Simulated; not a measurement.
LiNbO₃: single-point calculation (part 1 of 2)

The run: single-point calculation of LiNbO₃ (slab, 30 atoms in the cell). Method and program: DFT PBEsol, scalar-relativistic, plane waves, PAW, no spin polarisation.

The structure derives from an entry of the Crystallography Open Database. It belongs to a series of runs on one base structure; here: smearing: ['gaussian', 0.01]. Figures and captions count atoms from 1; the log counts them from 0 in places.

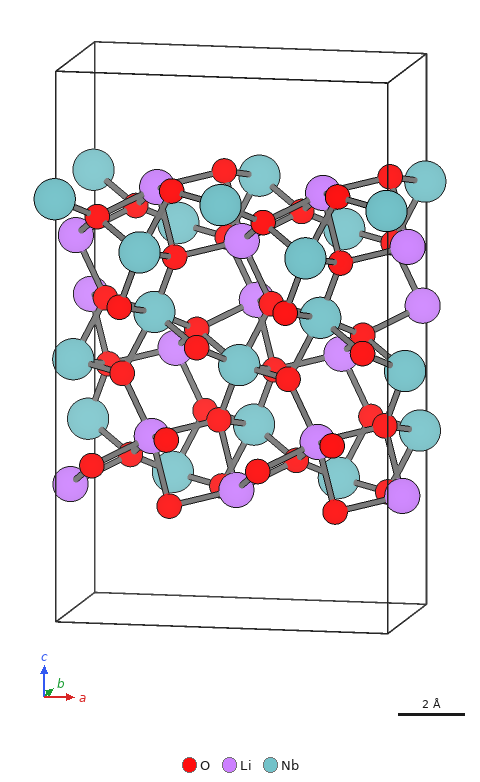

**Figure 1.** The input geometry (ball-and-stick view of the 2 × 1 repeat of the cell, with the vacuum cut short, seen slightly off an axis). An atom can appear more than once, as a periodic image.

The input
```yaml
crystal:
  lattice:
    - [5.1951977187, 0.0, 0.0]
    - [0.0, 5.5987222599, 0.0]
    - [0.0, 0.0, 25.0859313292]
  atoms:
    - { symbol: O, position: [0.6294011961, 0.2288123013, 0.2989723563] }
    - { symbol: O, position: [0.8273102315, 0.7397330097, 0.3066485295] }
    - { symbol: Li, position: [0.0, 0.3759134949, 0.3162311498] }
    - { symbol: Nb, position: [0.5, 0.878504839, 0.3165980908] }
    - { symbol: O, position: [0.3020909646, 0.6283126376, 0.345841743] }
    - { symbol: O, position: [0.1979090354, 0.0801184805, 0.3512768725] }
    - { symbol: Nb, position: [0.0, 0.8299262792, 0.3805205247] }
    - { symbol: Li, position: [0.5, 0.3325176232, 0.3808874657] }
    - { symbol: O, position: [0.6726897685, 0.9686981084, 0.3904700859] }
    - { symbol: O, position: [0.8705988039, 0.4796188168, 0.3981462591] }
    - { symbol: O, position: [0.1294011961, 0.7982893407, 0.4504130486] }
    - { symbol: O, position: [0.3273102315, 0.309210049, 0.4580892218] }
    - { symbol: Li, position: [0.5, 0.9453905342, 0.4676718421] }
    - { symbol: Nb, position: [0.0, 0.4479818783, 0.468038783] }
    - { symbol: O, position: [0.8020909646, 0.1977896769, 0.4972824352] }
    - { symbol: O, position: [0.6979090354, 0.6495955199, 0.5027175648] }
    - { symbol: Nb, position: [0.5, 0.3994033185, 0.531961217] }
    - { symbol: Li, position: [0.0, 0.9019946626, 0.5323281579] }
    - { symbol: O, position: [0.1726897685, 0.5381751478, 0.5419107782] }
    - { symbol: O, position: [0.3705988039, 0.0490958562, 0.5495869514] }
    - { symbol: O, position: [0.6294011961, 0.3677663801, 0.6018537409] }
    - { symbol: O, position: [0.8273102315, 0.8786870884, 0.6095299141] }
    - { symbol: Li, position: [0.0, 0.5148675736, 0.6191125343] }
    - { symbol: Nb, position: [0.5, 0.0174589177, 0.6194794753] }
    - { symbol: O, position: [0.3020909646, 0.7672667163, 0.6487231275] }
    - { symbol: O, position: [0.1979090354, 0.2190725593, 0.654158257] }
    - { symbol: Nb, position: [0.0, 0.9688803579, 0.6834019092] }
    - { symbol: Li, position: [0.5, 0.471471702, 0.6837688502] }
    - { symbol: O, position: [0.6726897685, 0.1076521872, 0.6933514705] }
    - { symbol: O, position: [0.8705988039, 0.6185728955, 0.7010276437] }
basis:
  ecutwfc: 420
kpoints:
  mp_grid: { grid: [5, 5, 1] }
hamiltonian:
  xc: pbesol
scf:
  occupations: { method: gaussian, width: 0.01 }
  max_iter: 98
output:
  forces: true
  stress: true
  eigenvalues: true
efield:
  axis: 3
  dipole_correction: true
  ramp_width: 0.04
```

Run on 4 threads of Intel Xeon (Granite Rapids), 192 GiB of memory available, shared host.

Command:
```bash
dft run input.yaml --threads 4 --pin off --max-ram 10240MiB --backend cpu --events-out ev --progress --plain --runs-dir out
```

The program's output
```
Engine: dft, x86_64-unknown-linux-gnu
Pseudopotentials: kind: paw
Pseudopotential: O, paw, valence charge 6, recommended cutoff 420 eV (normal), O.paw
Pseudopotential: Li, paw, valence charge 3, recommended cutoff 420 eV (normal), Li.paw
Pseudopotential: Nb, paw, valence charge 13, recommended cutoff 420 eV (normal), Nb.paw
Functional definition: PBEsol
  exchange = pbesol_x
  correlation = pbesol_c
Crystal: 30 atoms, lattice volume = 729.661 Å³
Basis set: ecut = 420 eV, 14305 PW (Γ), exchange–correlation on 72×80×360 points (8 copies of the dense FFT grid, shifted against one another)
Bands: 132, of which v1, the nominal top of the filled ones, is band 102 counted from 1 (101 counted from 0)
Symmetry: 1 space group operations
k-points: 13 of 25 (time reversal used)
Non-local potential: O, projectors of the file, l = 0: 2, l = 1: 2, l = 2: 1
Non-local potential: Li, projectors of the file, l = 0: 3, l = 1: 2, l = 2: 1
Non-local potential: Nb, projectors of the file, l = 0: 3, l = 1: 2, l = 2: 2, l = 3: 1
PAW form: soft (Blöchl's): semilocal exchange-correlation on the pseudo side does not see the compensation charge
PAW frozen core: O, regenerated for the run's functional, and the local potential with it (the file was generated under x = pbe(κ = 0.804, μ = 0.2195149727645171), c = pbe(β = 0.06672455060314922))
PAW frozen core: Nb, regenerated for the run's functional, and the local potential with it (the file was generated under x = pbe(κ = 0.804, μ = 0.2195149727645171), c = pbe(β = 0.06672455060314922))
PAW one-centre angular grid: O, 110 points (default); XC on 64 Gauss nodes
PAW one-centre angular grid: Li, 110 points (default); XC on 64 Gauss nodes
PAW one-centre angular grid: Nb, 590 points (default); XC on 64 Gauss nodes
Initial density: superposition of atomic densities (neutral atoms: chi_scale 0, normalization atom), corrected by the library's trained network
Initial wavefunctions: pseudopotential atomic-orbital guess
Functional: x = pbesol(κ = 0.804, μ = 0.12345679012345678), c = pbesol(β = 0.046)
SCF iter   1: F=—  HF=-38310.640507 eV  |F-HF|=—  |Δ(HF+E_count)|=         —  Δρ=1.21e-2  dr2=9.10e-1  ethr=1.77e-3  p=-0.000 e·Å  D=-1.00e-11 V/Å  ΔV_dip=0.00 eV  dr2_dipole=2.06e-8  V_vac-E_F(+/−)=4.24/4.24 eV  ⟨swp⟩=7.1  Hψ=6492  notcnv=0  defer=149
efield: sawtooth ramp at fractional position 0.9800 (placed from the atoms, in the widest stretch of the axis that holds none; the zero of the levels goes with the place), width 0.0400; the density the first Hamiltonian is built on has a dipole p = -0.000 e·Å; the dipole correction subtracts the counter field D = -1.00e-11 V/Å, which shifts the + side's vacuum level by +0.00 eV against the − side's; the planar-averaged density in the ramp window peaks in size at 4.0e-6 e/Å³
preconditioner: auto → Resta (q_TF=auto, 2.206 Å⁻¹)  ε∞=3.4  [insulator: Δε(μ)=1.754 eV  Ē_g=10.706 eV  σ=0.010 eV  W_gap=1.00  n_scr=120 (ndim 8)  ℏωp=16.5 eV  f_vac=0.519  D(μ)=0.00/eV (n_scr^D=0)  ε∞_Penn≈3.4  vacuum switching on, ρ_ref=8.3e-3 e/Å³]
SCF iter   2: F=—  HF=-38310.522495 eV  |F-HF|=—  |Δ(HF+E_count)|=   1.18e-1  Δρ=6.74e-3  dr2=3.99e-1  ethr=4.46e-4  p=0.000 e·Å  D=1.53e-5 V/Å  ΔV_dip=-0.00 eV  dr2_dipole=1.80e-8  V_vac-E_F(+/−)=4.30/4.30 eV  ⟨swp⟩=2.2  Hψ=2911  notcnv=0  defer=321
SCF iter   3: F=—  HF=-38310.457324 eV  |F-HF|=—  |Δ(HF+E_count)|=   6.52e-2  Δρ=2.28e-3  dr2=2.80e-2  ethr=1.96e-4  p=0.000 e·Å  D=7.04e-6 V/Å  ΔV_dip=-0.00 eV  dr2_dipole=2.23e-9  V_vac-E_F(+/−)=4.26/4.26 eV  ⟨swp⟩=2.0  Hψ=2166  notcnv=0  defer=321
SCF iter   4: F=—  HF=-38310.456450 eV  |F-HF|=—  |Δ(HF+E_count)|=   8.74e-4  Δρ=1.38e-3  dr2=1.71e-2  ethr=1.37e-5  p=0.000 e·Å  D=1.83e-6 V/Å  ΔV_dip=-0.00 eV  dr2_dipole=1.44e-11  V_vac-E_F(+/−)=4.28/4.28 eV  ⟨swp⟩=2.8  Hψ=2226  notcnv=0  defer=321
SCF iter   5: F=—  HF=-38310.454905 eV  |F-HF|=—  |Δ(HF+E_count)|=   1.54e-3  Δρ=3.19e-4  dr2=5.38e-4  ethr=8.36e-6  p=-0.000 e·Å  D=-1.51e-7 V/Å  ΔV_dip=0.00 eV  dr2_dipole=1.79e-11  V_vac-E_F(+/−)=4.26/4.26 eV  ⟨swp⟩=2.2  Hψ=2135  notcnv=0  defer=317
SCF iter   6: F=—  HF=-38310.455155 eV  |F-HF|=—  |Δ(HF+E_count)|=   2.50e-4  Δρ=1.69e-4  dr2=1.88e-4  ethr=2.64e-7  p=0.000 e·Å  D=6.94e-7 V/Å  ΔV_dip=-0.00 eV  dr2_dipole=5.10e-11  V_vac-E_F(+/−)=4.25/4.25 eV  ⟨swp⟩=2.0  Hψ=2133  notcnv=0  defer=317
SCF iter   7: F=—  HF=-38310.455150 eV  |F-HF|=—  |Δ(HF+E_count)|=   4.68e-6  Δρ=5.44e-5  dr2=1.81e-5  ethr=9.20e-8  p=0.000 e·Å  D=2.37e-7 V/Å  ΔV_dip=-0.00 eV  dr2_dipole=1.47e-13  V_vac-E_F(+/−)=4.25/4.25 eV  ⟨swp⟩=2.0  Hψ=2101  notcnv=0  defer=317
SCF iter   8: F=—  HF=-38310.455016 eV  |F-HF|=—  |Δ(HF+E_count)|=   1.35e-4  Δρ=1.93e-5  dr2=2.37e-6  ethr=8.85e-9  p=0.000 e·Å  D=2.50e-7 V/Å  ΔV_dip=-0.00 eV  dr2_dipole=3.27e-11  V_vac-E_F(+/−)=4.25/4.25 eV  ⟨swp⟩=2.0  Hψ=2112  notcnv=0  defer=317
SCF iter   9: F=—  HF=-38310.455018 eV  |F-HF|=—  |Δ(HF+E_count)|=   2.14e-6  Δρ=1.40e-5  dr2=1.50e-6  ethr=1.16e-9  p=-0.000 e·Å  D=-8.53e-7 V/Å  ΔV_dip=0.00 eV  dr2_dipole=3.43e-10  V_vac-E_F(+/−)=4.25/4.25 eV  ⟨swp⟩=2.0  Hψ=2299  notcnv=0  defer=317
SCF iter  10: F=—  HF=-38310.455018 eV  |F-HF|=—  |Δ(HF+E_count)|=   4.06e-8  Δρ=4.01e-6  dr2=1.28e-7  ethr=7.34e-10  p=0.000 e·Å  D=5.71e-7 V/Å  ΔV_dip=-0.00 eV  dr2_dipole=1.60e-10  V_vac-E_F(+/−)=4.25/4.25 eV  ⟨swp⟩=2.0  Hψ=2270  notcnv=0  defer=317
SCF iter  11: F=-38310.455018 eV  HF=-38310.455018 eV  |F-HF|=4.58e-8  |Δ(HF+E_count)|=   2.97e-8  Δρ=2.99e-6  dr2=7.63e-8  ethr=4.90e-11  p=-0.000 e·Å  D=-6.06e-7 V/Å  ΔV_dip=0.00 eV  dr2_dipole=1.66e-10  V_vac-E_F(+/−)=4.25/4.25 eV  ⟨swp⟩=16.2  Hψ=8435  notcnv=0
SCF 1 converged in 11 iterations: F = -38310.455018 eV  dr2 = 7.63e-8
  greatest PAW one-centre occupation: 1.000 electrons in one spin orbital (limit 2), on the Li atom at site 7 (counted from 0), in its partial waves of l = 0
```

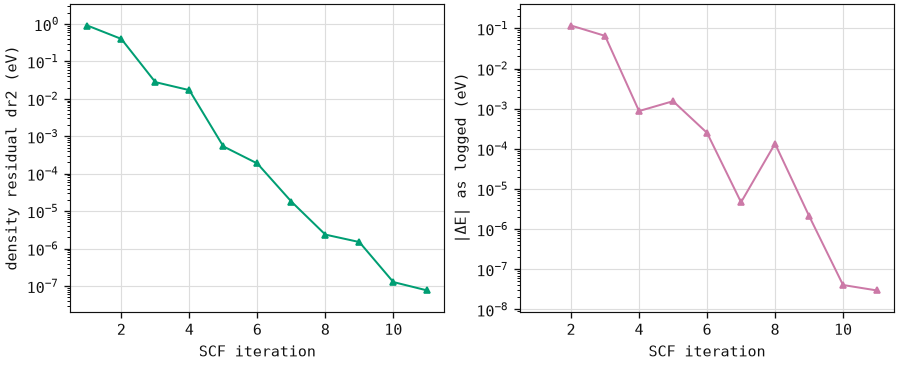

**Figure 2.** Convergence of the self-consistent field: density residual dr2 and size of the energy change against the SCF iteration. The residual falls at every step.

```
SCF converged after 11 iterations
Free energy (F): -38310.455018 eV
Harris-Foulkes:  -38310.455018 eV  (|F-HF|=4.58e-8)
Internal energy: -38310.455018 eV  (E = F + TS)
E sigma→0 (E₀):  -38310.455018 eV
Fermi energy:    1.798674 eV
Dipole field:    D = 0.000008 V/Å  (p = 0.000034 e·Å, saw-weighted, corrected)
Work function:   Φ+ = 4.2504 eV   Φ− = 4.2506 eV
Levels:          The Fermi level and band energies are counted from a zero that moves with the ramp; work functions are not
--- Per-component energies (eV) ---
  E_band       = -3142.023427
  E_kinetic    = 5626.116019
  E_local      = -179058.504937  (includes V_loc(G=0)·N_el)
  E_nonlocal   = 1370.797681
  E_hartree    = 86651.802753
  E_xc         = -2417.699614
  E_vxc        = -3033.824399  (∫ρ·V_xc dr)
  E_paw        = -20953.606086  (= ΣΔE_a)
  E_vpaw       = -1350.226760  (= ΣTr[D̂ρ^β])
  E_aug_tail   = 0.043842  (compensation charges beyond the density's cutoff)
  E_efield     = 0.000000  (sawtooth field / dipole correction)
  E_vefield    = 0.000000  (∫n·V_field dr)
  E_ewald      = 70468.827889
  E_core_change = 1.767436  (= ΣΔE_core)
  E_smearing   = -0.000000  (= −TS)
  E_closure    = -0.000000  (closes the sum)
  Σ components = -38310.455018   (vs F -38310.455018, Δ=0.00e0)
--- Forces (eV/Å), atoms counted from 1 ---
  atom   1  O     -1.35471032    -3.64646982     0.50473650
  atom   2  O     -0.97140547     0.12977588     0.28283004
  atom   3  Li    -0.59196782    -0.21390377     0.19122285
  atom   4  Nb     4.22109385     5.00886478     0.62442210
  atom   5  O     -0.57167030    -0.01226909    -0.21433147
  atom   6  O     -0.08907587    -0.30603324    -0.21684586
  atom   7  Nb     0.07243110    -0.29140051    -0.24233704
  atom   8  Li     0.11916078    -0.08218599    -0.46112200
  atom   9  O     -0.83764561    -0.60971090    -0.53445054
  atom  10  O      0.08028837    -0.00346178     0.22706042
  atom  11  O      0.01642595     0.10555076    -0.08067236
  atom  12  O     -0.00198065    -0.02357195     0.00152646
  atom  13  Li    -0.02130069    -0.00569435     0.02635233
  atom  14  Nb    -0.04407325    -0.03511664    -0.13386445
  atom  15  O     -0.02145605    -0.06763895    -0.01228168
  atom  16  O      0.02145685     0.06763908     0.01227945
  atom  17  Nb     0.04407602     0.03511842     0.13387703
  atom  18  Li     0.02130133     0.00569533    -0.02634879
  atom  19  O      0.00198058     0.02357062    -0.00152898
  atom  20  O     -0.01642722    -0.10555370     0.08067388
  atom  21  O     -0.08029063     0.00346285    -0.22707281
  atom  22  O      0.83763033     0.60972480     0.53443447
  atom  23  Li    -0.11912538     0.08216963     0.46106362
  atom  24  Nb    -0.07242698     0.29140295     0.24235664
  atom  25  O      0.08908811     0.30605729     0.21683353
  atom  26  O      0.57172639     0.01228296     0.21429903
  atom  27  Nb    -4.22118147    -5.00897238    -0.62428230
  atom  28  Li     0.59185978     0.21386636    -0.19123707
  atom  29  O      0.97145103    -0.12978652    -0.28283874
  atom  30  O      1.35481995     3.64663659    -0.50472277
  max |Σ_I F_I| component: 5.27e-5 eV/Å
--- Stress (GPa, compression-positive) ---
       -1.666841      -1.101947      -0.459249
       -1.101948      -3.830242      -0.165099
       -0.459249      -0.165099      -1.255024
  P = ⅓ Tr σ = -2.2507 GPa (-22.507 kbar)
--- Band table (eV; the first three rows and the last of 13) ---
```

Cost: the PBEsol single point behind this (30 atoms in its input) took 25 s on 4 threads of Intel Xeon 6975P-C (Granite Rapids). The machine was shared, so the time is rough. The program was a development build.
